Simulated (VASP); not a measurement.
**Energy of Se along an even scaling of the cell**

System: Se (3 atoms in the cell).
Method: Kohn-Sham DFT of a periodic cell, PBE, VASP PAW PBE potentials, recommended, no spin polarisation (VASP 6.6.1).

The 7 runs differ only in the geometry, by an even scaling of the cell at fixed fractional positions. The structure derives from an entry of the Crystallography Open Database.

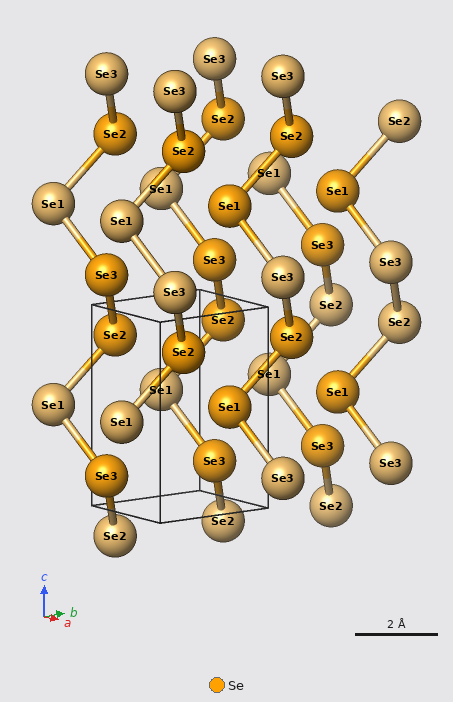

Figure 1. The structure of run 4 (ball-and-stick view of the cell of the calculation, repeated 1 × 2 × 2, seen slightly off an axis; neighbours outside the cell are drawn fainter; atoms are numbered from 1 in the order of the input).

**INCAR of run 4**
```
PREC = Accurate
ENCUT = 520
EDIFF = 1E-7
ISMEAR = -1
SIGMA = 0.05
LREAL = False
LASPH = True
NELM = 80
ALGO = Normal
ISIF = 2
LWAVE = False
LCHARG = False
GGA = PE
NBANDS = 16
```

**KPOINTS of run 4**
```
Automatic mesh
0
Gamma
  7 7 6
```

**POSCAR of run 4**
```
Se
1.0
    4.3551700000      0.0000000000      0.0000000000
   -2.1775850000      3.7716878578      0.0000000000
    0.0000000000      0.0000000000      4.9494500000
Se
3
Direct
    0.7830000000      0.7830000000      0.5000000000
    0.0000000000      0.2170000000      0.8333333333
    0.2170000000      0.0000000000      0.1666666667
```

Command:
```bash
cat potpaw_PBE.64/Se/POTCAR > POTCAR
mpirun -np 1 vasp_std > vasp.out
```

Run 2 has the same physical settings and fractional positions; its lattice vectors (Å) are:
```
   4.296309    0.000000    0.000000
  -2.148155    3.720713    0.000000
   0.000000    0.000000    4.882557
```

**Results, with one run withheld**

```tsv
run	volume per atom (Å³)	free energy per atom, from the lowest run given (meV)	pressure (GPa)	gap on the mesh (eV)
1	25.474	120.21	10.68	1.22
2	26.016	?	?	?
3	26.558	60.11	7.20	1.18
4	27.100	38.32	5.70	1.16
5	27.642	21.33	4.35	1.14
6	28.184	8.70	3.13	1.12
7	28.726	0.00	2.02	1.10
```

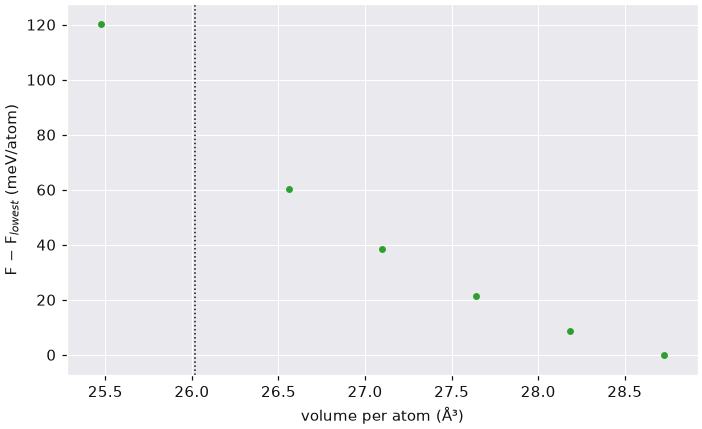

Figure 2. Free energy per atom of the runs given; the dotted line marks run 2.

What should run 2 give?

A cubic polynomial in V^(−2/3) (the Birch–Murnaghan form), fitted to the 6 runs given, misses them by under 0.01 meV per atom. With x = V^(−2/3) − 0.11044 Å⁻², it reads F = 33.274 + 12309 x + 9.5012e+05 x² + 1.6188e+06 x³ (meV per atom). At run 2 it gives 87.22 meV per atom, and the run itself gives 87.22. The slope of the fit gives a pressure −dF/dV of 8.85 GPa there, and the run prints 8.85 GPa. The fit has no minimum inside this range. The gap on the mesh goes, without turning, from 1.22 eV in run 1 to 1.10 eV in run 7; run 2 has 1.20 eV. These are gaps of this functional on this mesh, which can miss the band edges; they aren't the measured gap.

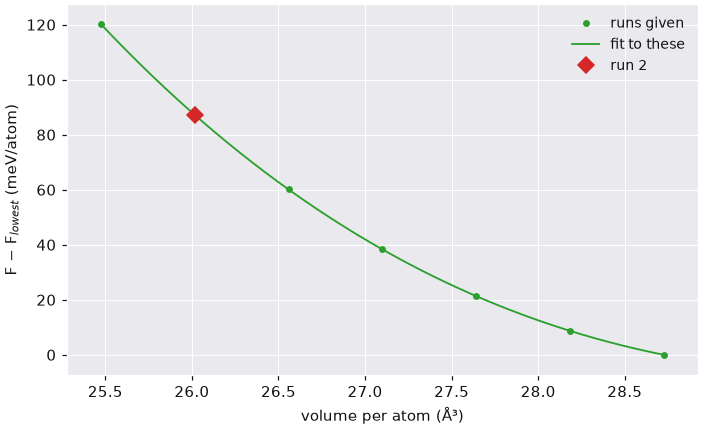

Figure 3. The fit and the withheld run.

**OSZICAR and lines of OUTCAR (run 2)**
```
N       E                     dE             d eps       ncg     rms          rms(c)
DAV:   1     0.823155322682E+02    0.82316E+02   -0.73697E+03  1280   0.945E+02
DAV:   2    -0.527707056254E+01   -0.87593E+02   -0.83224E+02  1720   0.158E+02
DAV:   3    -0.102736889531E+02   -0.49966E+01   -0.49802E+01  1528   0.426E+01
DAV:   4    -0.103081323159E+02   -0.34443E-01   -0.34437E-01  1704   0.417E+00
DAV:   5    -0.103083752533E+02   -0.24294E-03   -0.24293E-03  1568   0.343E-01    0.816E+00
DAV:   6    -0.102460206538E+02    0.62355E-01   -0.38174E-02  1544   0.120E+00    0.506E+00
DAV:   7    -0.102249960275E+02    0.21025E-01   -0.78912E-02  1448   0.169E+00    0.221E-01
DAV:   8    -0.102241406566E+02    0.85537E-03   -0.84681E-03  1408   0.579E-01    0.112E-01
DAV:   9    -0.102242474413E+02   -0.10678E-03   -0.36945E-04  1848   0.116E-01    0.377E-02
DAV:  10    -0.102242972394E+02   -0.49798E-04   -0.42945E-05  1480   0.446E-02    0.740E-03
DAV:  11    -0.102243020140E+02   -0.47746E-05   -0.81597E-06  1736   0.177E-02    0.413E-03
DAV:  12    -0.102243019875E+02    0.26534E-07   -0.12679E-06  1608   0.725E-03    0.107E-03
DAV:  13    -0.102243019887E+02   -0.12702E-08   -0.23127E-07  1632   0.287E-03
   1 F= -.10224302E+02 E0= -.10224302E+02  d E =-.376119E-06
[... from OUTCAR:]
  free energy    TOTEN  =       -10.22430199 eV
  energy without entropy =      -10.22430161  energy(sigma->0) =      -10.22430180
 E-fermi :   3.8095     XC(G=0):  -9.0105     alpha+bet : -8.2532
  free  energy   TOTEN  =       -10.2243019887 eV
  energy  without entropy=      -10.2243016126  energy(sigma->0) =      -10.22430180
```

Wall-clock times with 3 atoms in the input: PBE single point, 34 s; PBE equation of state (6 runs), 34 to 47 s each. They ran on one MPI rank of Intel Xeon Platinum 8488C (Sapphire Rapids). The times give a sense of scale, and aren't a controlled comparison. The hosts were shared with other jobs, which can slow a run.
